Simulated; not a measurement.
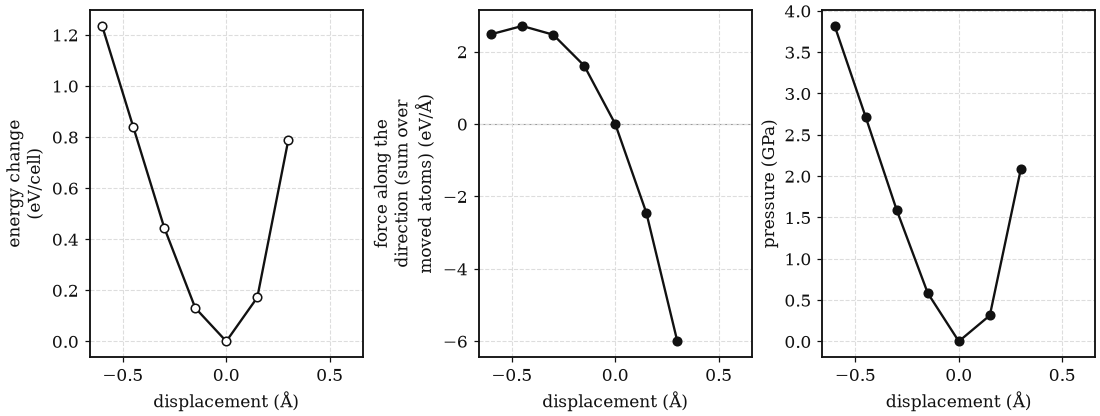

The plot gives the computed energy change, force along the direction (sum over moved atoms) and pressure against displacement for Si, space group I4/mmm (No. 139).

Starting cell:
```
CELL_PARAMETERS angstrom
-3.34576 3.34576 1.93051
3.34576 -3.34576 1.93051
3.34576 3.34576 -1.93051
ATOMIC_POSITIONS crystal
Si 0.17861 0.17861 0.35722
Si 0.82139 0.82139 0.64278
Si 0.17861 0.82139 0.00000
Si 0.82139 0.17861 0.00000
```

How it was computed, with an electronic-structure code: one atom of a crystal moved along a line, all else fixed, by plane-wave density functional theory with PAW datasets, free energies less that of the undisturbed cell, pressure positive in compression; scalar-relativistic. Level: PBE, no spin polarisation.

| setting | value |
| --- | --- |
| wave cutoff | 420 eV |
| k mesh | 10×10×10 |
| occupations | Gaussian |
| smearing width | 0.05 eV |
| k shift | (0, 0, 0) (mesh steps) |
| start | relaxed |
| moved atom | 1 |
| direction | (0.4055, 0.4055, −0.8193) (Cartesian unit vector) |

The points at displacement 0.450 Å, 0.525 Å and 0.600 Å are left out of the plot. What values does the calculation give there?

| displacement (Å) | energy change (eV/cell) | force along the direction (sum over moved atoms) (eV/Å) | pressure (GPa) |
| --- | --- | --- | --- |
| 0.450 | 2.06 | −11.3 | 6.0 |
| 0.525 | 3.03 | −14.8 | 9.1 |
| 0.600 | 4.31 | −19.3 | 13.1 |

Note: gap closes along the scan on a mesh chosen for the insulator.

Cost: 10 of the runs behind this (PBE single point; inputs of 4 atoms) took 6.5 to 29 s of wall time each (median 27 s), on one thread of Intel Xeon Platinum 8375C (Ice Lake). Launch command: `dft run input.yaml --threads 1 --pin off --max-ram 2560MiB --backend cpu --events-out ev --progress --plain --runs-dir out`. The hosts were shared with other jobs. The program was a development build.
